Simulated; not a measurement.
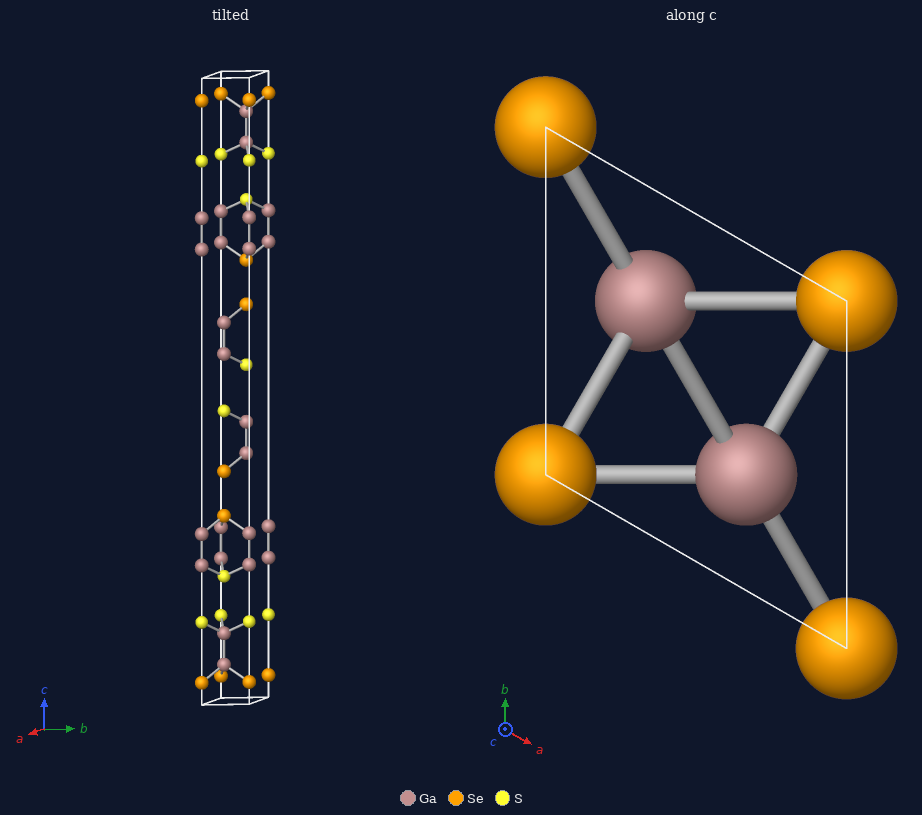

Shown here is a ball-and-stick view of the crystal, taken slightly off an axis and along the c axis. One conventional unit cell is framed, with atoms on its boundary repeated.

Ga2SeS, space group R-3m (No. 166), a = 3.66 Å, b = 3.66 Å, c = 48.63 Å, α = 90.00°, β = 90.00°, γ = 120.00°.

Level of theory: DFT PBEsol, scalar-relativistic, plane waves, PAW. Settings were a 420 eV plane-wave basis, k-points about 0.25 Å⁻¹ apart, Gaussian smearing of 0.05 eV, no spin polarisation.

### What is the electronic character?

A semiconductor at this level, with a gap of 1.35 eV on the k-mesh (the true edges may lie between mesh points, so the gap can be somewhat smaller).

### What is the pressure at this volume?

The computed pressure is 0.3 GPa (compressed: it would expand). The stress isn't hydrostatic: its largest component is 0.8 GPa in size.

The structure comes from a structure listed in the Materials Project. The cell was then strained or its atoms displaced on purpose. The program was used for an electronic-structure calculation on it.

The PBEsol single point behind this (8 atoms in its input) needed 17 s of wall time on 2 threads of Arm Neoverse V1, with a peak memory of 0.65 GiB. The command was `dft run input.yaml --threads 2 --pin off --max-ram 5120MiB --backend cpu --events-out ev --progress --plain --runs-dir out`. The host was shared with other jobs. The program was a development build.
